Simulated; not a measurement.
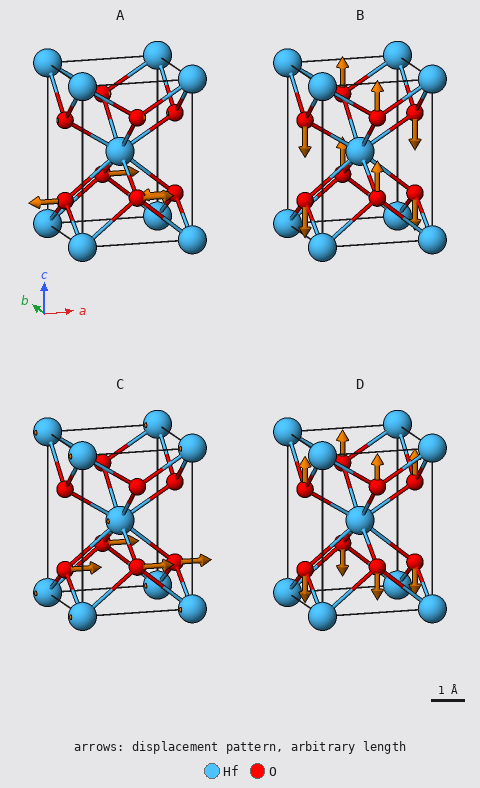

Four optical modes of solid HfO₂ relaxed at 18 GPa at the zone centre, in no order (one member of each degenerate set). The orange arrows are the displacements of the atoms (eigenvector over the root of the mass), of arbitrary overall length and sign. A ball-and-stick model of the cell of the calculation, seen slightly off an axis.

Theory: DFT PBEsol, scalar-relativistic, plane waves, PAW. Settings: plane-wave cutoff 420 eV; k-point mesh 6 × 6 × 6; occupations fixed; target pressure 18 GPa; no spin polarisation.

Frequencies are those without the non-analytic (LO–TO) term.

Order them from the lowest to the highest frequency (imaginary ones first).

Answer. C (189 cm⁻¹), B (247 cm⁻¹), A (525 cm⁻¹), D (722 cm⁻¹). C, E_u: All motion is along a; the kinetic energy is shared as O 91 %, Hf 9 %. B, A₁g: The Hf atoms stay at rest; all motion is along c; atoms of one kind move against one another, with no net shift of their sublattice. A, E_g: The Hf atoms stay at rest; all motion is along a; atoms of one kind move against one another, with no net shift of their sublattice. D, B₂u: The Hf atoms stay at rest; all motion is along c; atoms of one kind move against one another, with no net shift of their sublattice.

The PBEsol phonon run behind this took 3.1 min on one thread of Intel Xeon 6975P-C (Granite Rapids), with a peak memory of 1.5 GiB. The command was `dft run input.yaml --threads 1 --pin off --max-ram 3072MiB --backend cpu --events-out ev --progress --plain --runs-dir out`. The host was shared, and the program was a development build.
